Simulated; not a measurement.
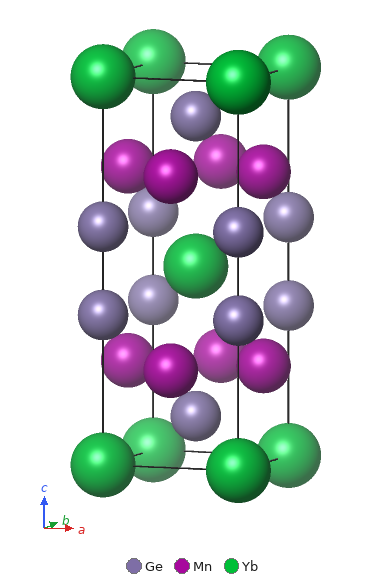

An orthographic spheres-only view of the structure, slightly off an axis. The conventional unit cell is drawn as a box. Cell: a = 4.05 Å, b = 4.05 Å, c = 10.97 Å, α = 90.00°, β = 90.00°, γ = 90.00°.

Where the cell comes from: a structure as deposited in the Crystallography Open Database, scaled to 100.7 % of the listed volume. No relaxation was applied. A calculation with the program used it as input.

Question: Summary of the structure:

Answer: The structure is one of YbMn2Ge2. Space group I4/mmm (No. 139), lattice body-centred tetragonal. The prototype is ThCr₂Si₂ type. Atoms per cell: 10 (2 Yb, 4 Mn, 4 Ge). About every Ge there are four Mn, four Yb and one Ge (about 2.5 Å to Mn, 3.1 Å to Yb, 2.5 Å to Ge). The neighbours of Mn are four Ge in a tetrahedral arrangement at about 2.5 Å. Every Yb atom has eight Ge at about 3.1 Å as neighbours. Some metal-metal contacts may not be counted.

Computational set-up: DFT, PAW plane waves, r2SCAN, plane waves to 500 eV, k-points about 0.37 Å⁻¹ apart, Fermi-Dirac smearing of 0.1 eV, collinear spins.

Question: Which atoms carry magnetic moments in this run, and how do they order?

Answer: The state reached is antiferromagnetic. Sizes: Mn 3.6 μB; net moment 0.0 μB in the run's cell of 5 atoms.

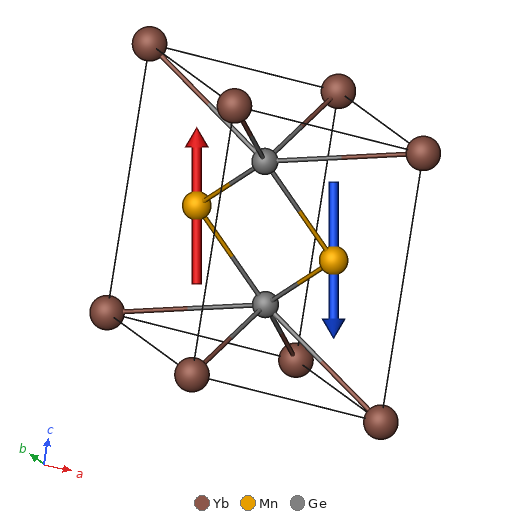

Site moments above 0.25 μB as arrows, small induced ones on non-metal atoms left out (red along the largest or up, blue against, purple across). The run's cell of 5 atoms is drawn in a reduced setting, so axes and origin can differ from the first picture.

Question: Is it conducting or gapped at this level?

Answer: No gap: in this calculation bands cross the Fermi level.

Question: What does a Bader analysis give?

Answer: Yb +1.45 e; Mn +0.42 e; Ge -1.15 e.

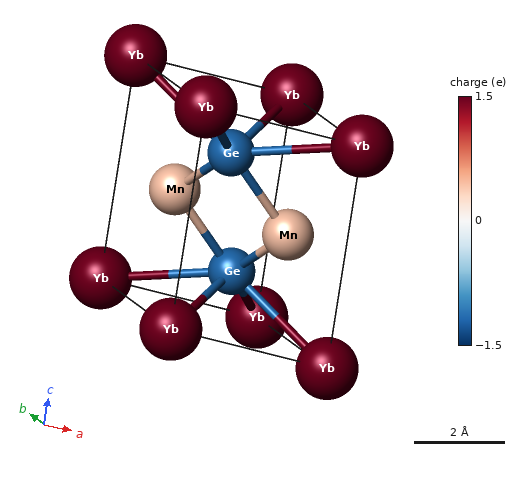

The atoms coloured by those charges. The run's cell of 5 atoms is drawn in a reduced setting, so axes and origin can differ from the first picture.

Question: Does the calculation find this structure at rest?

Answer: No. The largest force is 0.17 eV/Å, on Ge. The pressure is 0.6 GPa. The stress isn't hydrostatic: its largest component is 1.4 GPa in size.

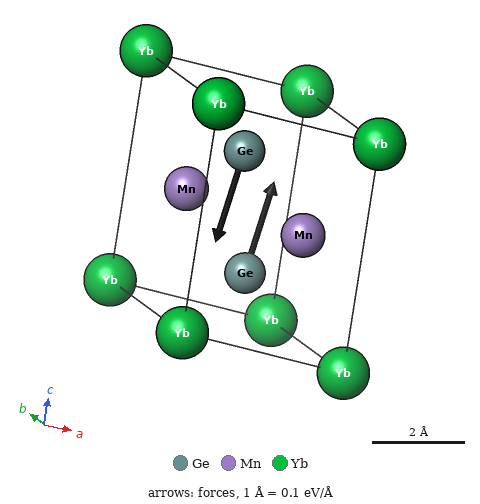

The forces as arrows. The run's cell of 5 atoms is drawn in a reduced setting, so axes and origin can differ from the first picture.

Timing: the run behind this (5 atoms in its input) took 4.3 min of wall time on 2 threads (processor not recorded). The program was a development build.
